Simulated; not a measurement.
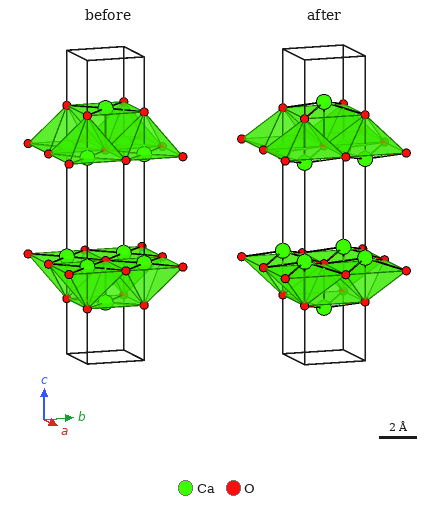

Left: a symmetric starting cell of CaO. Right: the same structure after one change, at the same scale. Style: polyhedral. Shown: the conventional cell (2 times the calculation's cell), slightly off an axis. Lengths and directions refer to the drawn axes.

The calculation used DFT PBEsol, scalar-relativistic, plane waves, PAW. (plane-wave cutoff 420 eV; k-point mesh 12 × 12 × 12; occupations gaussian; smearing width 0.02 eV; no spin polarisation)

### What distinguishes the right structure from the left one?

The cell is strained by +0.4 % along c and +6.4 % across it (volume +13.8 %) and atoms are displaced by up to 0.30 Å (root mean square over those that move 0.25 Å) relative to the cell. No relaxation follows. The starting cell wasn't computed here and needn't be at equilibrium, so the pressure needn't be due to the change alone.

### And its effect?

The pressure is −11.1 GPa (not all of it need come from the change, since the unchanged cell can be under pressure at this level too). The principal stresses (compression positive) are −10.2 GPa along c and −11.5 GPa across it. The largest forces, 3.4 eV/Å, act on 2 Ca atoms of the calculation's cell. The forces point straight back along the displacements (cosine −1.00). Near-neighbour distances before and after: Ca–O 2.359 → 2.474 to 2.565 Å. The space group stays I4/mmm (No. 139).

Time and hardware: the PBEsol single point behind this (4 atoms in its input) took 38 s of wall time on one thread (processor not recorded). Launch command: `dft run input.yaml --threads 1 --pin off --max-ram 1331MiB --backend cpu --events-out ev --progress --plain --runs-dir out`. The program was a development build.
